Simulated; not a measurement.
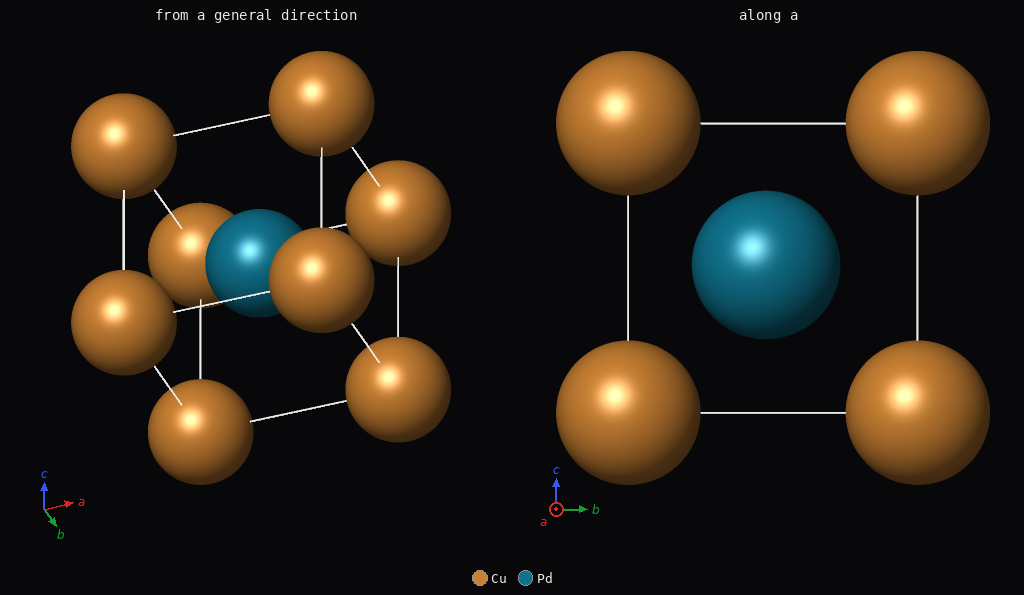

Figure: spheres-only view from a general direction and along the a axis. Atoms at the boundary of the unit cell (the box) are drawn once for each face, edge or corner they touch.

The lattice constants are a = 2.99 Å, b = 2.99 Å, c = 2.99 Å, α = 90.00°, β = 90.00°, γ = 90.00°.

### Which compound is drawn?

CuPd. The cell holds 1 Cu, 1 Pd, counting shared atoms by their share.

### What structure would it have without the distortion?

It is a distorted form of a primitive cubic structure, space group Pm-3m (No. 221) within 0.25 Å: caesium chloride (CsCl, B2) type.

The structure was taken from a structure as deposited in the Crystallography Open Database. Earlier steps of the study may have refined or changed the cell and positions. It was set up as input for a calculation with the program.

Timing: the PBE single point behind this (2 atoms in its input) lasted 0.05 s of wall time on one thread (processor not recorded). The program was a development build.
